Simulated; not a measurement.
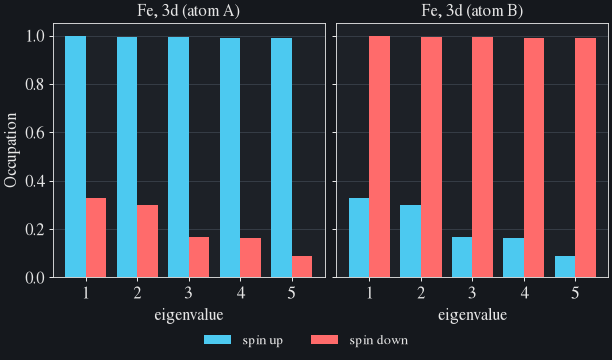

What does the plot show?

Eigenvalues of the local occupation matrix of the d shell, one panel for each unlike atom (Löwdin-orthogonalised atomic projectors). System: FeClO, space group Pmmn (No. 59), 6 atoms in the cell, FeClO type. Computed with an electronic-structure code: DFT r2SCAN, scalar-relativistic, plane waves, PAW, spin-polarised, 6×5×3 k mesh.

Counting eigenvalues over 0.6 as filled, Fe (atom A) has 5 filled d states (d⁵), 5 up and 0 down, high spin; the eigenvalues sum to 6.0; Fe (atom B) has 5 filled d states (d⁵), 0 up and 5 down, high spin; the eigenvalues sum to 6.0. The small eigenvalues come from mixing with neighbours' orbitals.

Start of the run: from atoms, default search. Such runs often end in metastable states, so this need not be the lowest one. The cell is at 11 GPa in this functional.

Run time: the run behind this (6 atoms in its input) took 14 s of wall time on 8 threads of Arm Neoverse V2, with a peak memory of 0.8 GiB. The host was shared with other jobs. The program was a development build.
